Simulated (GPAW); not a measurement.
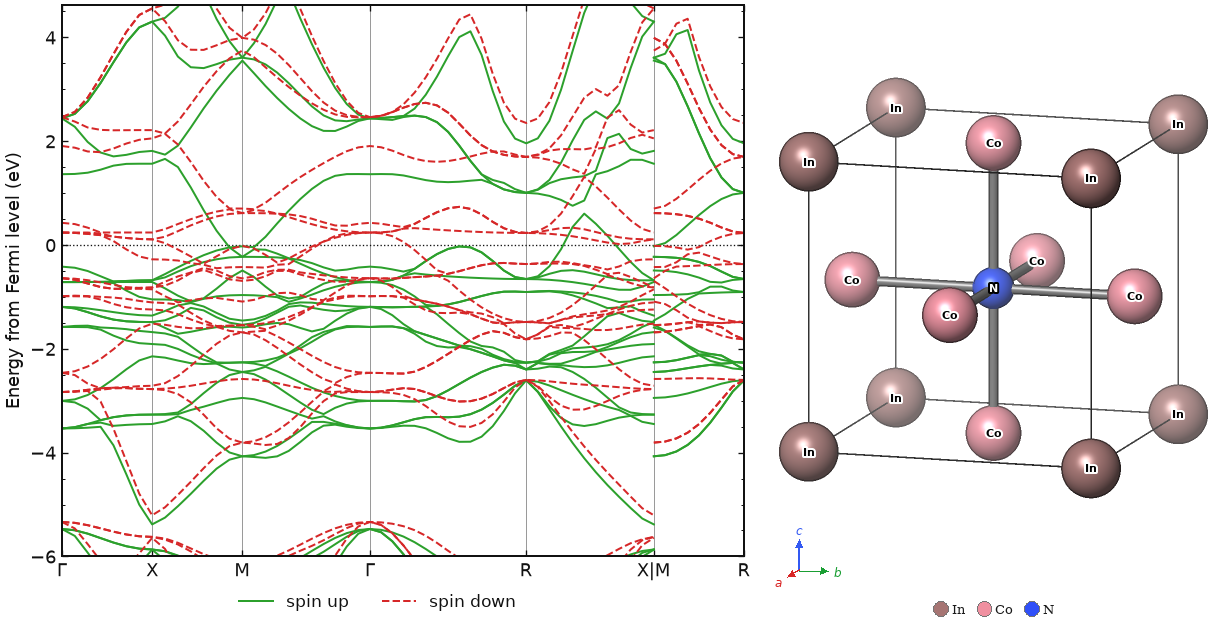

What does this figure show?

Band structure of cubic antiperovskite-type InCo₃N, space group Pm-3m (No. 221), 5 atoms in the cell (cubic a = 3.827 Å), beside the structure. Computed with GPAW 26.7.0: LDA, the program's PAW data sets (release 1.2.1) made for this functional, collinear spin, ferromagnetic start, no spin-orbit coupling, 5×5×5 k mesh, 800 eV cutoff, Fermi-Dirac smearing of 0.05 eV. Energies are counted from the Fermi level.

A metal: bands cross the Fermi level along this path. At R the nearest levels lie 0.37 eV below and 0.23 eV above the Fermi level.

The run ends ferromagnetic, with 2.30 μB a cell. The magnetic state is the one that this start led to; another may lie lower. The k mesh is thin for a metal, so its Fermi level is uncertain. The cell is at −13 GPa in this functional. The cell comes from a database of computed structures, and whether it is the stable form of this composition wasn't checked. Bands are joined in order of energy, so crossings between the computed points show as kinks or gaps.

The LDA band structure behind this (5 atoms in its input) took 4 min (wall time) on one thread of Arm Neoverse V2. The host was shared with other jobs, which can slow a run.
